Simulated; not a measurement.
Single-point calculation of BN

The run: single-point calculation of BN (P6₃/mmc, 4 atoms in the cell). Method and program: DFT PBE, scalar-relativistic, plane waves, PAW, no spin polarisation.

The structure derives from a Materials Project entry. It belongs to a series of runs on one base structure; here: strain along c alone, the other axes held, atoms relaxed: -6.0 %. Figures and captions count atoms from 1; the log counts them from 0 in places.

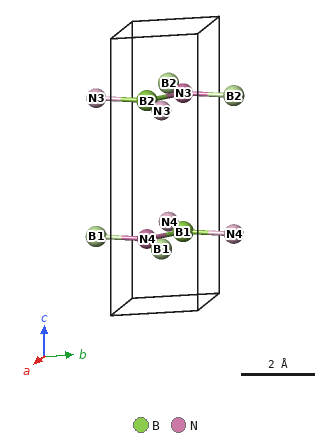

Fig. 1: The structure as given in the input (ball-and-stick view of the cell of the calculation, seen slightly off an axis; neighbours outside the cell are drawn fainter; atoms are numbered from 1 in the order of the input). An atom can appear more than once, as a periodic image.

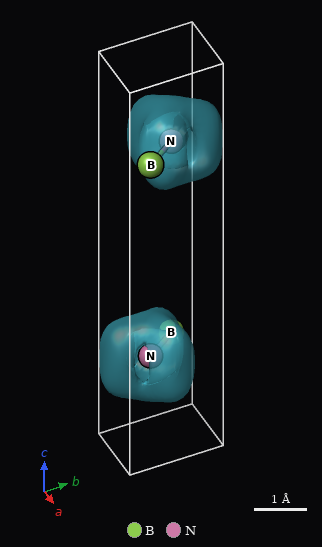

Fig. 2: Isosurface of the electron localisation function at 0.75 (cyan), seen slightly off an axis. Only the valence region is drawn (cores and ρ < 0.01 e/Å³ removed). Sticks mark near contacts. The outline is the cell set on symmetry axes. Profiles from the grid: B–N (1.45 Å): the ELF peaks at about 0.95 between the atoms (a shared but strongly polarised pair). The plotted fields are those of the smooth pseudo-waves, so they aren't physical inside the PAW spheres.

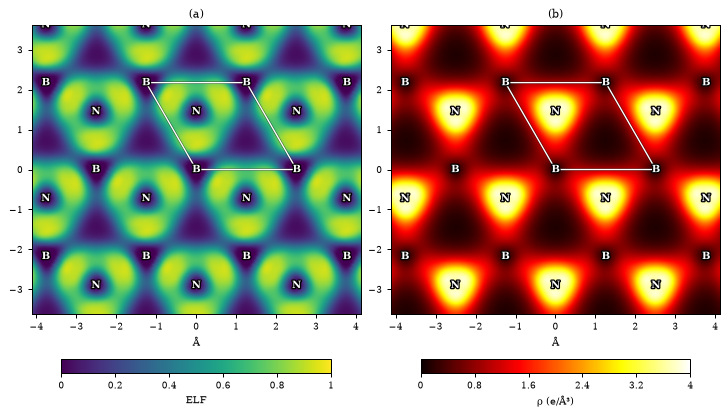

Fig. 3: (a) electron localisation function; (b) valence pseudo-density on the (001) plane of the conventional cell. Atoms in the plane: B and N. B–N (1.45 Å): ρ is about 1.8 e/Å³ halfway; the ELF peaks at about 0.95 between the atoms (a shared but strongly polarised pair). Away from the nuclei the density in this plane falls to 0.14 e/Å³ at its lowest.

These pictures come from the run below.

### Input file
```yaml
crystal:
  lattice:
    - [2.5121811355, 0.0, 0.0]
    - [-1.2560905678, 2.1756126823, 0.0]
    - [0.0, 0.0, 7.8425737833]
  atoms:
    - { symbol: B, position: [0.3333333333, 0.6666666667, 0.25] }
    - { symbol: B, position: [0.6666666667, 0.3333333333, 0.75] }
    - { symbol: "N", position: [0.3333333333, 0.6666666667, 0.75] }
    - { symbol: "N", position: [0.6666666667, 0.3333333333, 0.25] }
basis:
  ecutwfc: 420
kpoints:
  mp_grid: { grid: [12, 12, 4] }
hamiltonian:
  xc: pbe
scf:
  occupations: { method: gaussian, width: 0.02 }
output:
  forces: true
  stress: true
  eigenvalues: true
  write_density: true
  write_potential: true
  elf: true
  volumetric_format: npy
```

Launch command:
```bash
dft run input.yaml --threads 1 --pin off --max-ram 2560MiB --backend cpu --events-out ev --progress --plain --runs-dir out
```

### Output
```
Engine: dft, x86_64-unknown-linux-gnu
Pseudopotentials: kind: paw
Pseudopotential: B, paw, valence charge 3, recommended cutoff 420 eV (normal), B.paw
Pseudopotential: N, paw, valence charge 5, recommended cutoff 420 eV (normal), N.paw
Functional definition: PBE
  parameter kappa = 0.804
  parameter beta = 0.06672455060314922
  exchange = pbe_x(kappa = kappa, mu = beta*pi^2/3)
  correlation = pbe_c(beta = beta)
Crystal: 4 atoms, lattice volume = 42.864 Å³
Basis set: ecut = 420 eV, 813 PW (Γ), exchange–correlation on 36×36×108 points (8 copies of the dense FFT grid, shifted against one another)
Bands: 12, of which v1, the nominal top of the filled ones, is band 8 counted from 1 (7 counted from 0)
Symmetry: 24 space group operations
Space group: P63/mmc (ITA 194), of the structure as read, at distance tolerance 3.5e-5 Å
k-points: 57 of 576
Non-local potential: B, projectors of the file, l = 0: 2, l = 1: 2, l = 2: 1
Non-local potential: N, projectors of the file, l = 0: 2, l = 1: 2, l = 2: 1
PAW form: soft (Blöchl's): semilocal exchange-correlation on the pseudo side does not see the compensation charge
PAW one-centre angular grid: B, 110 points (default); XC on 64 Gauss nodes
PAW one-centre angular grid: N, 110 points (default); XC on 64 Gauss nodes
Initial density: superposition of atomic densities (neutral atoms: chi_scale 0, normalization atom), corrected by the library's trained network
Initial wavefunctions: pseudopotential atomic-orbital guess
Functional: x = pbe(κ = 0.804, μ = 0.2195149727645171), c = pbe(β = 0.06672455060314922)
SCF iter   1: F=—  HF=-1084.856859 eV  |F-HF|=—  |Δ(HF+E_count)|=         —  Δρ=3.21e-3  dr2=1.46e-3  ethr=1.77e-3  ⟨swp⟩=6.5  Hψ=4295  notcnv=0
preconditioner: auto → none  [insulator: Δε(μ)=4.481 eV  Ē_g=15.448 eV  σ=0.020 eV  W_gap=1.00  n_scr=4 (ndim 8)  ℏωp=22.7 eV  f_vac=0.180  D(μ)=0.00/eV (n_scr^D=0)  ε∞_Penn≈3.2]
SCF iter   2: F=—  HF=-1084.858221 eV  |F-HF|=—  |Δ(HF+E_count)|=   1.36e-3  Δρ=1.39e-3  dr2=2.40e-4  ethr=9.14e-6  ⟨swp⟩=2.5  Hψ=1771  notcnv=0
SCF iter   3: F=—  HF=-1084.858608 eV  |F-HF|=—  |Δ(HF+E_count)|=   3.86e-4  Δρ=6.78e-4  dr2=4.25e-5  ethr=1.50e-6  ⟨swp⟩=2.0  Hψ=1180  notcnv=0
SCF iter   4: F=—  HF=-1084.858746 eV  |F-HF|=—  |Δ(HF+E_count)|=   1.38e-4  Δρ=5.29e-5  dr2=4.77e-7  ethr=2.66e-7  ⟨swp⟩=2.0  Hψ=1309  notcnv=0
iter 5 did not close the SCF: its close was put off for the readings that it lacked (scf_convergence_deferred on its scf_iter line)
SCF iter   5: F=-1084.858748 eV  HF=-1084.858748 eV  |F-HF|=1.85e-8  |Δ(HF+E_count)|=   2.18e-6  Δρ=9.28e-6  dr2=3.00e-8  ethr=2.98e-9  ⟨swp⟩=2.1  Hψ=1099  notcnv=0
SCF iter   6: F=-1084.858748 eV  HF=-1084.858748 eV  |F-HF|=9.46e-11  |Δ(HF+E_count)|=   3.18e-8  Δρ=1.36e-6  dr2=5.19e-10  ethr=1.88e-10  ⟨swp⟩=5.7  Hψ=3937  notcnv=0
SCF 1 converged in 6 iterations: F = -1084.858748 eV  dr2 = 5.19e-10
  greatest PAW one-centre occupation: 0.796 electrons in one spin orbital (limit 2), on the N atom at site 3 (counted from 0), in its partial waves of l = 0
SCF converged after 6 iterations
Free energy (F): -1084.858748 eV
Harris-Foulkes:  -1084.858748 eV  (|F-HF|=9.46e-11)
Internal energy: -1084.858748 eV  (E = F + TS)
E sigma→0 (E₀):  -1084.858748 eV
Fermi energy:    5.343643 eV
--- Per-component energies (eV) ---
  E_band       = -64.299116
  E_kinetic    = 365.549185
  E_local      = -877.258837  (includes V_loc(G=0)·N_el)
  E_nonlocal   = 115.417072
  E_hartree    = 302.900069
  E_xc         = -184.029933
  E_vxc        = -228.258619  (∫ρ·V_xc dr)
  E_paw        = -413.514101  (= ΣΔE_a)
  E_vpaw       = -45.548827  (= ΣTr[D̂ρ^β])
  E_aug_tail   = 0.000199  (compensation charges beyond the density's cutoff)
  E_ewald      = -393.922402
  E_smearing   = -0.000000  (= −TS)
  E_closure    = 0.000000  (closes the sum)
  Σ components = -1084.858748   (vs F -1084.858748, Δ=0.00e0)
--- Forces (eV/Å), atoms counted from 1 ---
  atom   1  B     -0.00000000    -0.00000000     0.00000000
  atom   2  B      0.00000000     0.00000000     0.00000000
  atom   3  N     -0.00000000    -0.00000000     0.00000000
  atom   4  N      0.00000000     0.00000000     0.00000000
  max |Σ_I F_I| component: 2.13e-16 eV/Å
--- Stress (GPa, compression-positive) ---
       -0.005516      -0.000000       0.000000
       -0.000000      -0.005516       0.000000
        0.000000       0.000000       0.269763
  P = ⅓ Tr σ = 0.0862 GPa (0.862 kbar)
--- Band table (eV; the first three rows and the last of 57) ---
  k-point 0: bands = ["-14.5527", "-14.4797", "-2.5271", "-1.6506", "1.7419", "1.7419", "1.7485", "1.7485", "7.6387", "11.4811", "13.8338", "14.6171"]
  k-point 1: bands = ["-14.5422", "-14.4906", "-2.4132", "-1.7961", "1.7427", "1.7427", "1.7466", "1.7466", "8.0588", "10.5966", "14.4095", "14.6208"]
  k-point 2: bands = ["-14.5166", "-14.5166", "-2.1203", "-2.1203", "1.7443", "1.7443", "1.7443", "1.7443", "9.1699", "9.1699", "14.6307", "14.6307"]
  k-point 56: bands = ["-10.8886", "-10.8886", "-4.7631", "-4.7631", "-4.0596", "-4.0596", "3.0887", "3.0887", "7.7417", "7.7417", "15.1969", "15.1969"]
```

### Summary

```json
{"quantity": "outcome", "value": "converged"}
{"quantity": "space group (tolerance 0.01 Å)", "value": "P6₃/mmc (194)"}
{"quantity": "electrons treated", "value": "16"}
{"quantity": "free energy", "value": "−1084.8587 eV"}
{"quantity": "Fermi energy", "value": "5.344 eV"}
{"quantity": "gap on the k-point mesh", "value": "4.51 eV"}
{"quantity": "pressure", "value": "0.09 GPa"}
{"quantity": "largest force (length of the vector)", "value": "under 0.001 eV/Å"}
{"quantity": "hardware", "value": "1 thread of Intel Xeon @ 2.50GHz (Skylake/Cascade Lake), 189 GiB of memory available, shared host"}
{"quantity": "wall time", "value": "5 s"}
{"quantity": "peak memory", "value": "0.33 GiB"}
```
